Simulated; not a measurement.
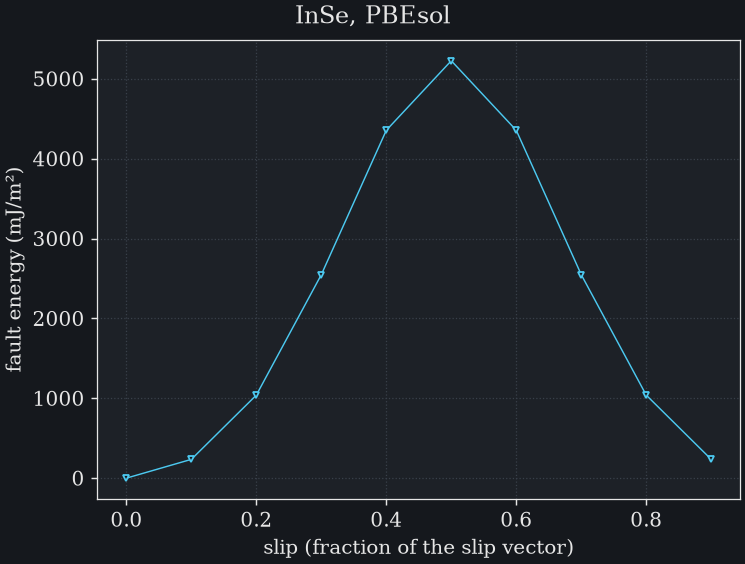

The picture above shows the fault energy against slip for InSe, space group R3m (No. 160).

The given structure:
```xyz
12
Lattice="2.0000 -3.4641 0.0000 2.0000 -1.1547 -8.3167 10.0000 3.4641 0.0000" Properties=species:S:1:pos:R:3 pbc="T T T"
In    7.5905    2.6294    0.0000
In    1.5905   -0.8347    0.0000
In    5.5905   -0.8347    0.0000
In    9.5905    1.4747   -5.5173
In    3.5905   -1.9894   -5.5173
In    7.5905   -1.9894   -5.5173
Se   11.5905    0.3200   -1.2766
Se    3.5905    0.3200   -1.2766
Se    7.5905    0.3200   -1.2766
Se    1.5905   -0.8347   -4.2415
Se    5.5905   -0.8347   -4.2415
Se    9.5905   -0.8347   -4.2415
```

Method: rigid slide of a crystal across a plane by tilting cell vector c, one fault a cell, unrelaxed, by plane-wave density functional theory with PAW datasets, free energies less that of the undisturbed cell; scalar-relativistic. Level: PBEsol, no spin polarisation.

- wave cutoff: 420 eV
- k mesh: 9×4×4
- occupations: Gaussian
- smearing width: 0.03 eV
- k shift: (0, 0, 0) (mesh steps)
- start: as given
- height of the cut: 0 (fraction of cell vector c)
- slip vector: (1, 0) (multiples of cell vectors a and b)

The points at slip 0.6, 0.7, 0.8 and 0.9 follow from computed ones by symmetry.

From this curve and the settings, what does the calculation give for the shear traction and gap on the k mesh at the same points?

The shear traction goes from 0.00 GPa at slip 0.0 to −12.23 GPa at 0.9, not monotonically, with a high of 45.16 GPa at 0.3 and a low of −45.16 GPa at 0.7. The gap on the k mesh stays open and runs from 0.295 eV at slip 0.0 to 0.260 eV at 0.9, with its least value, 0.014 eV, at 0.4.

| slip (fraction of the slip vector) | shear traction (GPa) | gap on the k mesh (eV) |
| --- | --- | --- |
| 0.0 | 0.00 | 0.295 |
| 0.1 | 12.23 | 0.260 |
| 0.2 | 28.82 | 0.217 |
| 0.3 | 45.16 | 0.143 |
| 0.4 | 39.44 | 0.014 |
| 0.5 | 0.00 | 0.025 |
| 0.6 | −39.44 | 0.014 |
| 0.7 | −45.16 | 0.143 |
| 0.8 | −28.82 | 0.217 |
| 0.9 | −12.23 | 0.260 |

Note: atoms far too close at some points of the scan; odd k mesh can miss points on the zone edge; reference crystal is not relaxed.

Timing: 6 of the runs behind this (PBEsol single point; inputs of 12 atoms) took 72 s to 1.8 min of wall time each (median 85 s), on 2 threads of Intel Xeon 6975P-C (Granite Rapids). Launch command: `dft run input.yaml --threads 2 --pin off --max-ram 5120MiB --backend cpu --events-out ev --progress --plain --runs-dir out`. The hosts were shared with other jobs. The program was a development build.
